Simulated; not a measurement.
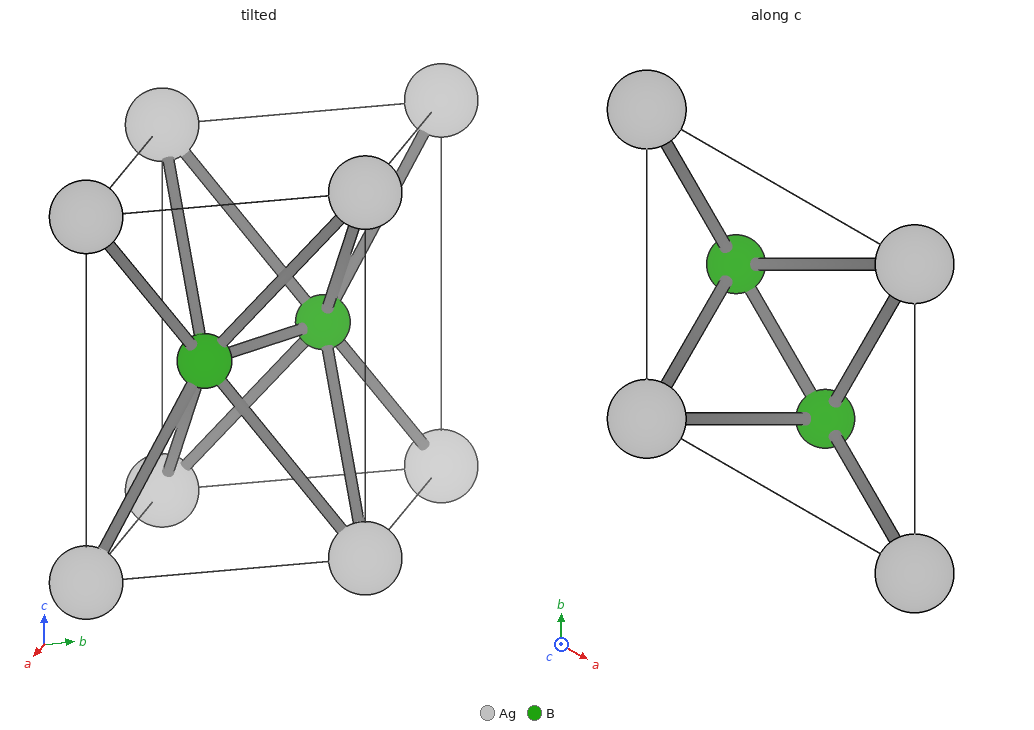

A ball-and-stick picture of a crystal structure, seen slightly off an axis and along the c axis. The edges of the conventional unit cell are marked.

AgB$_{2}$, AlB₂ type, space group P6/mmm (No. 191), a = 3.022 Å, b = 3.022 Å, c = 4.058 Å, α = 90.00°, β = 90.00°, γ = 120.00°. The structure was taken from a structure as deposited in the Crystallography Open Database. Earlier steps of the study may have refined or changed the cell and positions. The program was used for an electronic-structure calculation on it.

This one geometry was computed with an electronic-structure code (DFT, plane waves, PAW) at four levels of theory: PBE with spin-orbit coupling, LDA, PBE and r2SCAN.

Question: Which level gives the highest pressure at this volume, and what does that say about its equilibrium volume?

Answer: Highest: PBE with spin-orbit coupling (-0.1 GPa) and PBE (0.0 GPa), which points to the largest equilibrium volume. Lowest, with the smallest volume: LDA (-9.6 GPa). Levels within 0.5 GPa of each other can't be told apart.

Question: How does the band gap change with the level of theory?

Answer: All levels give a metal.

Question: Collect the results in a table.

Answer:
| level | cutoff (eV) | k-mesh of the run's cell | gap (eV) | pressure (GPa) |
| --- | --- | --- | --- | --- |
| PBE with spin-orbit coupling | 420 | 18×18×10 | metal | -0.1 |
| LDA | 420 | 18×18×10 | metal | -9.6 |
| PBE | 420 | 18×18×10 | metal | 0.0 |
| r2SCAN | 500 | 18×18×10 | metal | -0.9 |

Gaps are taken on the k-mesh, the band path or extra points of each run.

Wall times with 3 atoms in the input: LDA single point, 35 s; r2SCAN single point, 53 s; PBE single point with spin-orbit coupling, 70 s; PBE single point, 84 s. They ran on one thread of Intel Xeon at 2.5 GHz (Skylake/Cascade Lake), where recorded. Launch command: `dft run input.yaml --threads 1 --pin off --max-ram 2560MiB --backend cpu --events-out ev --progress --plain --runs-dir out`. This isn't a like-for-like benchmark. Some hosts were shared with other jobs. The program was a development build.
